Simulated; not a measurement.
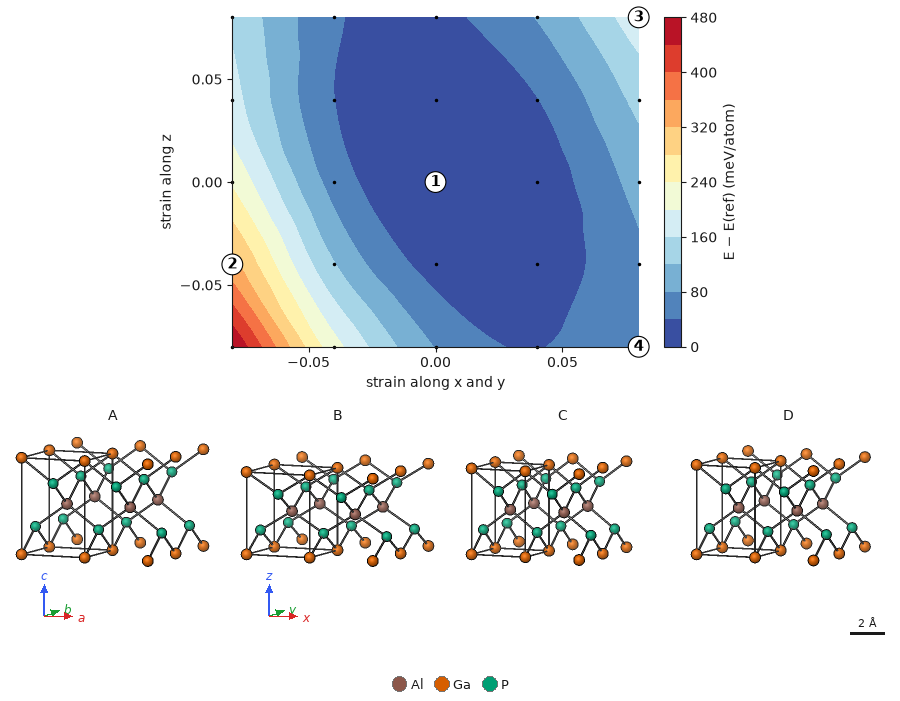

A scan of crystalline AlGaP$_{2}$ (P-4m2): the cell is strained equally along x and y and separately along z, with the atoms kept at their fractional coordinates. x, y and z are the Cartesian axes of the input. The map is interpolated between the computed points (dots). The frames are shuffled; each belongs to one numbered point. The picture is a ball-and-stick view of the cell of the calculation, repeated 2 × 2 × 1 with one cell outlined, seen slightly off an axis.

Theory: DFT PBE, scalar-relativistic, plane waves, PAW. Settings: plane-wave cutoff 420 eV; k-point mesh 8 × 8 × 6; occupations gaussian; smearing width 0.05 eV; no spin polarisation. Energies (free energies at the smearing named) are counted from the cell as listed in its source, which wasn't relaxed.

> Which frame belongs to which numbered point?

Point 1 is frame D, at (0.000, 0.000) and 0 meV/atom; 2 is frame C, at (−0.080, −0.040) and 335 meV/atom; 3 is frame A, at (0.080, 0.080) and 184 meV/atom; 4 is frame B, at (0.080, −0.080) and 75 meV/atom. In pairs of (strain along x and y; strain along z): the lowest computed point lies at (0.000, 0.000) (0 meV/atom), the highest at (−0.080, −0.080) (480 meV/atom). The valley is tilted: raising the in-plane strain is made harder by raising the strain along z (cross term 0.56 of the geometric mean of the two curvatures). Over the ranges scanned the energy rises more along the first axis, the in-plane strain. The pressure runs from −10.4 GPa at (0.080, 0.080) to 39.1 GPa at (−0.080, −0.080).

Time and hardware: 25 of the runs behind this (PBE single point; inputs of 4 atoms) needed 12 to 23 s of wall time each (median 16 s), on one thread of Intel Xeon at 2.5 GHz (Skylake/Cascade Lake). Launch command: `dft run input.yaml --threads 1 --pin off --max-ram 2560MiB --backend cpu --events-out ev --progress --plain --runs-dir out`. The hosts were shared, so the times are rough. The program was a development build.
